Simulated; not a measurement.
## What a change does: single-point calculation on TiAl3

System: TiAl3 (Imm2, 4 atoms in the cell).
Method of the first run: DFT PBE, scalar-relativistic, plane waves, PAW, no spin polarisation.

The structure derives from a Materials Project entry. Text and figures count atoms from 1; the logs count them from 0 in places.

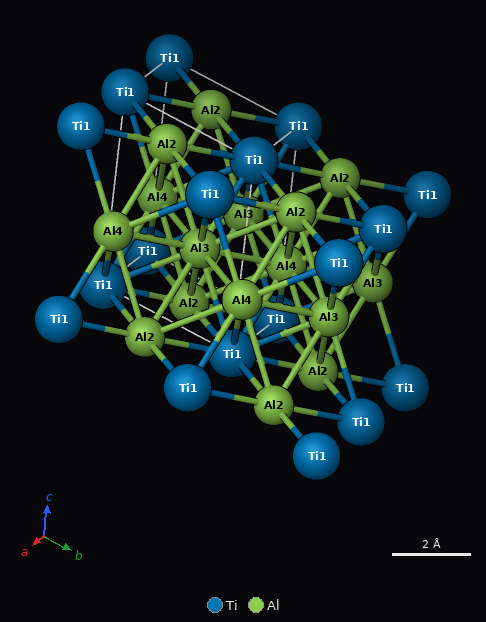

Figure 1. The structure (ball-and-stick view of the cell of the calculation, repeated 2 × 2 × 1, seen slightly off an axis; atoms are numbered from 1 in the order of the input). Near neighbours in the crystal (not all of them lie inside the picture): Ti has 12 Al at 2.67 to 2.87 Å; Al has 8 Al at 2.70 to 2.90 Å and 4 Ti at 2.67 to 2.87 Å.

## Input, the first run
```yaml
crystal:
  lattice:
    - [3.8222135426, 0.0, 0.0]
    - [0.0, 3.8222135426, 0.0]
    - [-1.9111067713, -1.9111067713, 4.2806687947]
  atoms:
    - { symbol: Ti, position: [0.0, 0.0, 0.0] }
    - { symbol: Al, position: [0.5130814251, 0.5, 0.0] }
    - { symbol: Al, position: [0.25, 0.75, 0.5] }
    - { symbol: Al, position: [0.75, 0.25, 0.5] }
basis:
  ecutwfc: 500
  fft_grid_basis: typed
kpoints:
  mp_grid: { grid: [10, 10, 10] }
hamiltonian:
  xc: pbe
  pseudopotentials: { kind: paw }
scf:
  occupations: { method: gaussian, width: 0.05 }
output:
  forces: true
  stress: true
  eigenvalues: true
  bader: true
  write_density: true
  volumetric_format: npy
```

Launched with:
```bash
dft run input.yaml --threads 2 --pin off --max-ram 4096MiB --backend cpu --events-out ev --progress --plain --runs-dir out
```

Hardware: 2 threads of Intel Xeon @ 2.50GHz (Skylake/Cascade Lake), 32 GiB of memory available, shared host.

## Output, shortened to warnings, some set-up lines, iterations and results (the first run)
```
Basis set: ecut = 500 eV, 1555 PW (Γ), exchange–correlation on 60×60×80 points (8 copies of the dense FFT grid, shifted against one another)
Symmetry: 4 space group operations
k-points: 171 of 1000 (time reversal used)
Initial density: superposition of atomic densities (neutral atoms: chi_scale 0, normalization atom), corrected by the library's trained network
[...]
SCF iter   1: F=—  HF=-4113.748920 eV  |F-HF|=—  |Δ(HF+E_count)|=         —  Δρ=3.32e-3  dr2=1.06e-2  ethr=1.77e-3  ⟨swp⟩=5.7  Hψ=15097  notcnv=0
SCF iter   2: F=—  HF=-4113.747562 eV  |F-HF|=—  |Δ(HF+E_count)|=   1.36e-3  Δρ=1.56e-3  dr2=2.29e-3  ethr=5.07e-5  ⟨swp⟩=2.0  Hψ=4422  notcnv=0  defer=13
SCF iter   3: F=—  HF=-4113.747282 eV  |F-HF|=—  |Δ(HF+E_count)|=   2.80e-4  Δρ=3.18e-4  dr2=6.74e-5  ethr=1.09e-5  ⟨swp⟩=2.0  Hψ=2945  notcnv=0  defer=13
SCF iter   4: F=—  HF=-4113.747250 eV  |F-HF|=—  |Δ(HF+E_count)|=   3.19e-5  Δρ=4.36e-5  dr2=1.39e-6  ethr=3.21e-7  ⟨swp⟩=2.4  Hψ=3584  notcnv=0  defer=13
SCF iter   5: F=-4113.747250 eV  HF=-4113.747250 eV  |F-HF|=4.64e-9  |Δ(HF+E_count)|=   2.37e-7  Δρ=8.70e-6  dr2=3.56e-8  ethr=6.62e-9  ⟨swp⟩=2.2  Hψ=3649  notcnv=0  defer=13
SCF iter   6: F=-4113.747250 eV  HF=-4113.747250 eV  |F-HF|=9.36e-10  |Δ(HF+E_count)|=   1.46e-9  Δρ=1.46e-6  dr2=1.84e-9  ethr=1.69e-10  ⟨swp⟩=3.4  Hψ=9188  notcnv=0
SCF 1 converged in 6 iterations: F = -4113.747250 eV  dr2 = 1.84e-9
SCF converged after 6 iterations
Free energy (F): -4113.747250 eV
Harris-Foulkes:  -4113.747250 eV  (|F-HF|=9.36e-10)
Internal energy: -4113.744996 eV  (E = F + TS)
E sigma→0 (E₀):  -4113.746123 eV
Entropy (-TS):   -0.002254 eV (-0.563 meV/atom)
Fermi energy:    9.703532 eV
--- Per-component energies (eV) ---
  E_band       = -150.020055
  E_kinetic    = 344.445921
  E_local      = -1187.623770  (includes V_loc(G=0)·N_el)
  E_nonlocal   = 40.386500
  E_hartree    = 523.573821
  E_xc         = -218.410498
  E_vxc        = -211.115802  (∫ρ·V_xc dr)
  E_paw        = -2450.827666  (= ΣΔE_a)
  E_vpaw       = -183.259241  (= ΣTr[D̂ρ^β])
  E_aug_tail   = 0.000093  (compensation charges beyond the density's cutoff)
  E_ewald      = -1165.289398
  E_smearing   = -0.002254  (= −TS)
  E_closure    = -0.000000  (closes the sum)
  Σ components = -4113.747250   (vs F -4113.747250, Δ=0.00e0)
--- Forces (eV/Å), atoms counted from 1 ---
  atom   1  Ti     0.32423097     0.00000000     0.00000000
  atom   2  Al    -0.43229817     0.00000000     0.00000000
  atom   3  Al     0.05403445     0.00000000     0.00571053
  atom   4  Al     0.05403445     0.00000000    -0.00571053
  max |Σ_I F_I| component: 1.69e-6 eV/Å
--- Stress (GPa, compression-positive) ---
        2.223669       0.000000       0.000000
        0.000000       2.269192       0.000000
        0.000000       0.000000       1.955681
  P = ⅓ Tr σ = 2.1495 GPa (21.495 kbar)
--- Bader charges: 4 sites ---
  site symbol  charge [e]  shift [e]
     0     Ti      0.7960     0.0008
     1     Al     -0.2444     0.0008
     2     Al     -0.2758     0.0000
     3     Al     -0.2758     0.0000
  estimated error of the sums over rays = 6.9e-4 e
```

The second run used a changed input.

## The two runs side by side

| quantity | the first run | the second run |
| --- | --- | --- |
| outcome | converged | converged |
| free energy per atom (eV) | −1028.4368 | −1028.4395 |
| energy per atom, smearing taken to zero (eV) | −1028.4365 | −1028.4392 |
| gap on the mesh (eV) | 0.00 | 0.00 |
| pressure (GPa) | 2.15 | 2.09 |
| largest force (eV/Å) | 0.432 | 0.000 |
| SCF iterations | 6 | 6 |
| irreducible k-points | 171 | 102 |
| plane waves at Γ | 1555 | 1555 |
| wall time (shared host) | 46 s | 33 s |

What was changed in the input?

The change (lines with − go, lines with + come):
```diff
-    - { symbol: Al, position: [0.5130814251, 0.5, 0.0] }
+    - { symbol: Al, position: [0.5, 0.5, 0.0] }
+  elf: true
```

With the same functional and potentials, the second run lies 2.7 meV per atom lower. The largest force goes from 0.432 to 0.000 eV/Å. The number of SCF iterations is the same. The irreducible k-points go from 171 to 102.

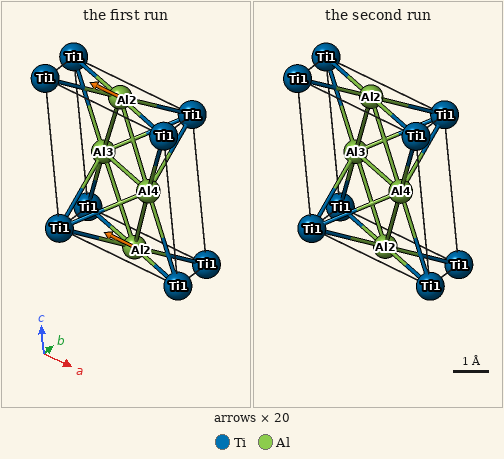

Figure 2. The two input geometries at one scale (ball-and-stick view of the cell of the calculation, seen slightly off an axis). The orange arrows on the first give the shifts of the atoms relative to the cell, magnified 20 times. The largest move is that of Al2, 0.050 Å. Ti stays in place. The cell doesn't change. Among the contacts that change: Ti1–Al2 2.738 → 2.703 Å, Al2–Al3 2.903 → 2.869 Å.

## Output, shortened to warnings, some set-up lines, iterations and results (the second run)
```
Basis set: ecut = 500 eV, 1555 PW (Γ), exchange–correlation on 60×60×80 points (8 copies of the dense FFT grid, shifted against one another)
Symmetry: 16 space group operations
k-points: 102 of 1000
Initial density: superposition of atomic densities (neutral atoms: chi_scale 0, normalization atom), corrected by the library's trained network
[...]
SCF iter   1: F=—  HF=-4113.759763 eV  |F-HF|=—  |Δ(HF+E_count)|=         —  Δρ=3.32e-3  dr2=1.06e-2  ethr=1.77e-3  ⟨swp⟩=5.7  Hψ=8966  notcnv=0
SCF iter   2: F=—  HF=-4113.758359 eV  |F-HF|=—  |Δ(HF+E_count)|=   1.40e-3  Δρ=1.56e-3  dr2=2.29e-3  ethr=5.06e-5  ⟨swp⟩=2.0  Hψ=2632  notcnv=0  defer=8
SCF iter   3: F=—  HF=-4113.758078 eV  |F-HF|=—  |Δ(HF+E_count)|=   2.81e-4  Δρ=3.18e-4  dr2=6.70e-5  ethr=1.09e-5  ⟨swp⟩=2.0  Hψ=1764  notcnv=0  defer=8
SCF iter   4: F=—  HF=-4113.758056 eV  |F-HF|=—  |Δ(HF+E_count)|=   2.22e-5  Δρ=4.28e-5  dr2=1.36e-6  ethr=3.19e-7  ⟨swp⟩=2.4  Hψ=2136  notcnv=0  defer=8
SCF iter   5: F=-4113.758056 eV  HF=-4113.758056 eV  |F-HF|=3.46e-9  |Δ(HF+E_count)|=   2.31e-7  Δρ=8.65e-6  dr2=3.42e-8  ethr=6.46e-9  ⟨swp⟩=2.3  Hψ=2176  notcnv=0  defer=8
SCF iter   6: F=-4113.758056 eV  HF=-4113.758056 eV  |F-HF|=7.22e-10  |Δ(HF+E_count)|=   1.48e-9  Δρ=1.56e-6  dr2=1.60e-9  ethr=1.63e-10  ⟨swp⟩=3.2  Hψ=5485  notcnv=0
SCF 1 converged in 6 iterations: F = -4113.758056 eV  dr2 = 1.60e-9
SCF converged after 6 iterations
Free energy (F): -4113.758056 eV
Harris-Foulkes:  -4113.758056 eV  (|F-HF|=7.22e-10)
Internal energy: -4113.755805 eV  (E = F + TS)
E sigma→0 (E₀):  -4113.756930 eV
Entropy (-TS):   -0.002251 eV (-0.563 meV/atom)
Fermi energy:    9.704040 eV
--- Per-component energies (eV) ---
  E_band       = -150.016365
  E_kinetic    = 344.419827
  E_local      = -1187.415611  (includes V_loc(G=0)·N_el)
  E_nonlocal   = 40.372212
  E_hartree    = 523.483042
  E_xc         = -218.404978
  E_vxc        = -211.108904  (∫ρ·V_xc dr)
  E_paw        = -2450.819635  (= ΣΔE_a)
  E_vpaw       = -183.248922  (= ΣTr[D̂ρ^β])
  E_aug_tail   = 0.000093  (compensation charges beyond the density's cutoff)
  E_ewald      = -1165.390755
  E_smearing   = -0.002251  (= −TS)
  E_closure    = -0.000000  (closes the sum)
  Σ components = -4113.758056   (vs F -4113.758056, Δ=0.00e0)
--- Forces (eV/Å), atoms counted from 1 ---
  atom   1  Ti     0.00000000     0.00000000     0.00000000
  atom   2  Al     0.00000000    -0.00000000     0.00000000
  atom   3  Al     0.00000000     0.00000000    -0.00000000
  atom   4  Al     0.00000000     0.00000000     0.00000000
  max |Σ_I F_I| component: 2.08e-17 eV/Å
--- Stress (GPa, compression-positive) ---
        2.168114       0.000000       0.000000
        0.000000       2.168114       0.000000
        0.000000       0.000000       1.921549
  P = ⅓ Tr σ = 2.0859 GPa (20.859 kbar)
--- Bader charges: 4 sites ---
  site symbol  charge [e]  shift [e]
     0     Ti      0.7972     0.0006
     1     Al     -0.2410     0.0006
     2     Al     -0.2781     0.0000
     3     Al     -0.2781     0.0000
  estimated error of the sums over rays = 7.8e-4 e
```
